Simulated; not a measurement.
```
CELL_PARAMETERS angstrom
-4.71792 -2.72389 0.00000
-1.57264 2.72389 0.00000
1.96596 1.13505 -10.19379
ATOMIC_POSITIONS crystal
Al 0.35525 0.50000 0.65262
Al 0.85525 0.00000 0.65262
Al 0.14690 0.50000 0.15262
Al 0.64690 0.00000 0.15262
Ga 0.12652 0.50000 0.90366
Ga 0.62652 0.00000 0.90366
Ga 0.41817 0.00000 0.40366
Ga 0.91817 0.50000 0.40366
N 0.29011 0.00000 0.09635
N 0.79011 0.50000 0.09635
N 0.49846 0.00000 0.59635
N 0.99846 0.50000 0.59635
N 0.43257 0.50000 0.83817
N 0.93257 0.00000 0.83817
N 0.22422 0.50000 0.33817
N 0.72422 0.00000 0.33817
```

Space group Cm; a cell that goes back to a database of computed crystals (as listed there, or changed since), not necessarily the ambient phase; not relaxed (largest force 0.9 eV/Å); computed pressure about −6 GPa in this cell.

Computed with an electronic-structure code, DFT LDA, scalar-relativistic, plane waves, PAW.

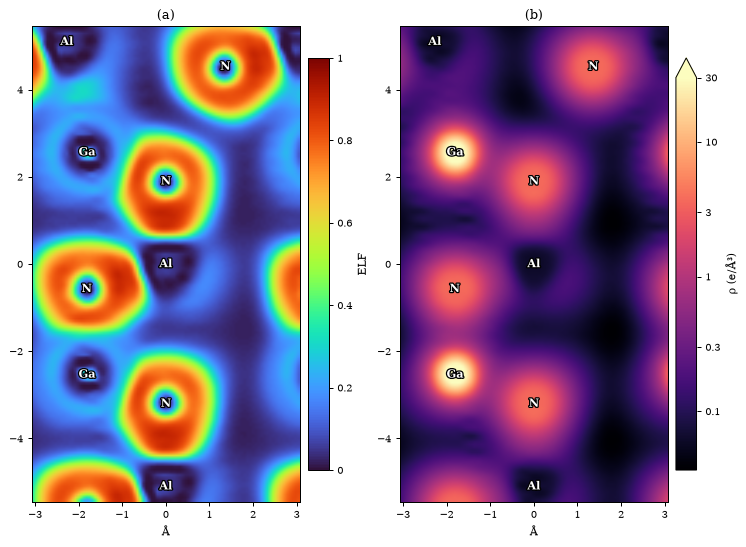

AlGaN$_{2}$. (a) ELF; (b) valence pseudo-density on the (010) plane of the conventional cell.

Core electrons are frozen (PAW), and the valence fields are smoothed inside the atomic spheres.

Question: What does the map show?

Answer:
- The section cuts through Al, Ga and N sites.
- Al–N (1.89 Å): the density is about 0.69 e/Å³ at the midpoint; the ELF peaks at about 0.90 between the atoms, as expected for a polar covalent bond.
- Ga–N (1.93 Å): ρ at the midpoint is about 0.77 e/Å³; the ELF peaks at about 0.85 in the valence shell of N, 0.7 Å from its nucleus, and is about 0.50 at the midpoint.
- Between the atoms the lowest density in this plane is 0.04 e/Å³.

Time and hardware: the LDA single point behind this (8 atoms in its input) took 12 s on 2 threads of AMD EPYC 7R43 (Zen 3), with a peak memory of 0.45 GiB. Command: `dft run input.yaml --threads 2 --pin off --max-ram 5120MiB --backend cpu --events-out ev --progress --plain --runs-dir out`. The host was shared, so the time is rough. The program was a development build.
